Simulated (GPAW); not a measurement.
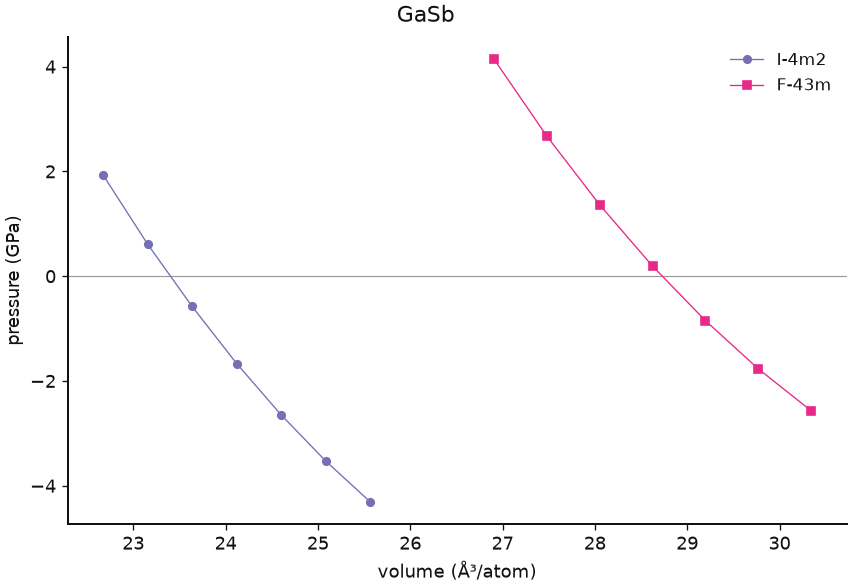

Pressure against volume, with one curve for each structure, for GaSb.

The fitted equilibrium volumes, smallest first, are I-4m2 23.407, F-43m 28.738 Å³/atom. The fitted bulk moduli, smallest first, are F-43m 54, I-4m2 58 GPa. For I-4m2, the pressure falls from 1.93 GPa at volume 22.67 Å³/atom to −4.31 GPa at 25.57 Å³/atom, and changes sign near 23.40 Å³/atom. For F-43m, the pressure falls from 4.14 GPa at volume 26.91 Å³/atom to −2.57 GPa at 30.34 Å³/atom, and changes sign near 28.73 Å³/atom.

Method: PAW DFT in plane waves, on a grid or in atomic orbitals, no spin polarisation; energies at scaled volumes of the given cell, shape and fractions fixed, counted from the fit's minimum, third-order Birch-Murnaghan fit (GPAW 26.7.0). Level: r2SCAN.

```tsv
setting	value
k mesh	8×8×8
occupations	Fermi–Dirac
smearing width	0.05 eV
potentials	GPAW PAW data sets (gpaw data 1.2.1)
wave cutoff	600 eV
```

Limits of the calculation: the fit and the printed pressures may not fully agree, or the minimum may lie near the end of the range; the atomic fractions, and in a volume scan the shape, are frozen while scaling, which makes layered, chain and framework solids too stiff.

Time and hardware: of two timed runs behind this (r2SCAN equation of state; inputs of 2 atoms), the shorter took 4 min of wall time and the longer 8.4 min, on 1 to 4 threads or MPI ranks of Arm Neoverse V2. The hosts were shared, so the times are rough.
